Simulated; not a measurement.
```
CELL_PARAMETERS angstrom
4.52731 0.00000 0.00000
0.00000 4.52731 0.00000
0.00000 0.00000 2.88977
ATOMIC_POSITIONS crystal
Ti 0.00000 0.00000 0.01177
Ti 0.50000 0.50000 0.51177
O 0.30510 0.30510 0.98239
O 0.19490 0.80510 0.48239
O 0.69490 0.69490 0.98239
O 0.80510 0.19490 0.48239
```

Space group P4₂nm; a point of a scan over the structure, not its minimum; changed on purpose from its base cell (mode 1 frozen in at -0.052 Å, equal normal strain along x, y and z -0.0250); not relaxed (largest force 0.6 eV/Å); computed pressure about 22 GPa in this cell; computed without spin polarisation; PAW files of the earlier set (soft_1).

Computed with DFT PBE, scalar-relativistic, plane waves, PAW.

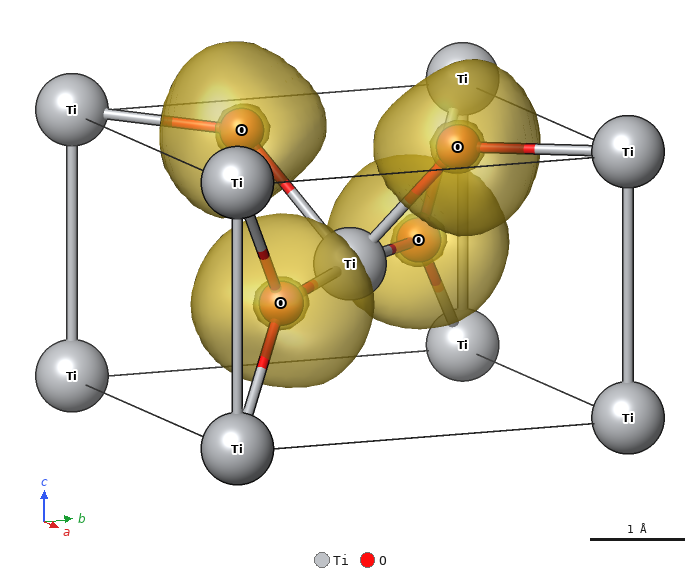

TiO₂. Isosurface of the ELF at 0.6 (yellow), seen slightly off an axis. Core shells and regions of very low density are left out. Sticks mark near contacts.

Q: Describe the localisation domains.

A: The surface consists of four regions wrapped around O (the valence shell of each), counted in one cell of 6 atoms. Regions shared between cells count once.

Values along some short contacts:
Ti–O (1.85 Å): the ELF peaks at about 0.80 in the valence shell of O, 0.6 Å from its nucleus, and drops to about 0.20 between the two atoms: no localised pair shows between them. Ti–Ti (2.89 Å): the ELF is about 0.10 at the midpoint: no localised pair shows between them.

Run time: the PBE single point behind this (6 atoms in its input) took 4.5 s on 4 threads of Arm Neoverse V2, with a peak memory of 0.42 GiB. Command: `dft run input.yaml --threads 4 --pin off --max-ram 8192MiB --backend cpu --events-out ev --progress --plain --runs-dir out`. The host was shared, and the program was a development build.
